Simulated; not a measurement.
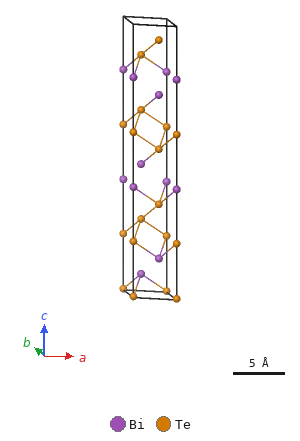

Lattice vibrations of crystalline Bi₂Te₃, space group R-3m (No. 166), at the zone centre. The picture is a ball-and-stick view of the conventional cell (3 times the calculation's cell), seen slightly off an axis. Lengths and directions refer to the drawn axes.

Theory: DFT LDA, scalar-relativistic, plane waves, PAW.

The input:
```yaml
crystal:
  lattice:
    - [2.2341749426, 1.2899015045, 9.1383899455]
    - [-2.2341749426, 1.2899015045, 9.1383899455]
    - [0.0, -2.5798030091, 9.1383899455]
  atoms:
    - { symbol: Bi, position: [0.8057408358, 0.8057408358, 0.8057408358] }
    - { symbol: Bi, position: [0.4042591641, 0.4042591641, 0.4042591641] }
    - { symbol: Te, position: [0.605, 0.605, 0.605] }
    - { symbol: Te, position: [0.2058430457, 0.2058430457, 0.2058430457] }
    - { symbol: Te, position: [0.0041569542, 0.0041569542, 0.0041569542] }
basis:
  ecutwfc: 420
kpoints:
  mp_grid: { grid: [12, 12, 12] }
hamiltonian:
  xc: lda
scf:
  occupations: { method: fermi_dirac, width: 0.15 }
output:
  eigenvalues: true
phonons:
  method: dfpt
  eigenvectors: true
```

Run as
```bash
dft run input.yaml --threads 4 --pin off --max-ram 12288MiB --backend cpu --events-out ev --progress --plain --runs-dir out
```

The frequencies depend somewhat on the k-mesh and the smearing.

Give the spectrum at this point.

Answer. The calculation's cell holds 5 atoms, so there are 12 optical modes, in 8 levels. The optical modes span 2E_g + 2E_u + 2A₁g + 2A₂u. One level is unstable (imaginary frequency).

```json
{"level": "1", "symmetry": "E_g", "frequency (cm⁻¹)": "39i", "activity": "Raman-active"}
{"level": "2", "symmetry": "E_u", "frequency (cm⁻¹)": "55", "activity": "infrared-active"}
{"level": "3", "symmetry": "A₁g", "frequency (cm⁻¹)": "67", "activity": "Raman-active"}
{"level": "4", "symmetry": "E_g", "frequency (cm⁻¹)": "70", "activity": "Raman-active"}
{"level": "5", "symmetry": "A₂u", "frequency (cm⁻¹)": "85", "activity": "infrared-active"}
{"level": "6", "symmetry": "A₁g", "frequency (cm⁻¹)": "90", "activity": "Raman-active"}
{"level": "7", "symmetry": "E_u", "frequency (cm⁻¹)": "104", "activity": "infrared-active"}
{"level": "8", "symmetry": "A₂u", "frequency (cm⁻¹)": "122", "activity": "infrared-active"}
```

In this calculation the crystal has no gap, so free carriers would screen its infrared response.

The modes drawn as arrows (one member of each degenerate set), 6 of the levels:

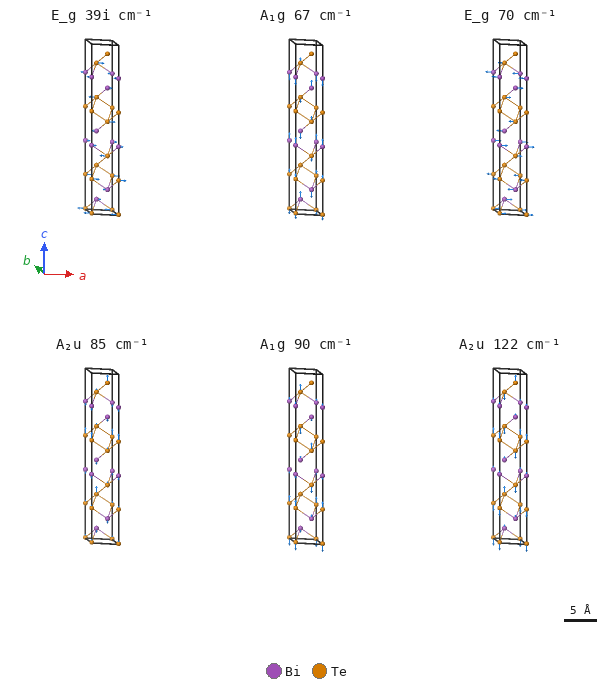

Time and hardware: the LDA phonon run behind this took 31 min of wall time on 4 threads of virtual AMD Turin (Zen 5), with a peak memory of 10 GiB. The host was shared, so the time is rough. The program was a development build.
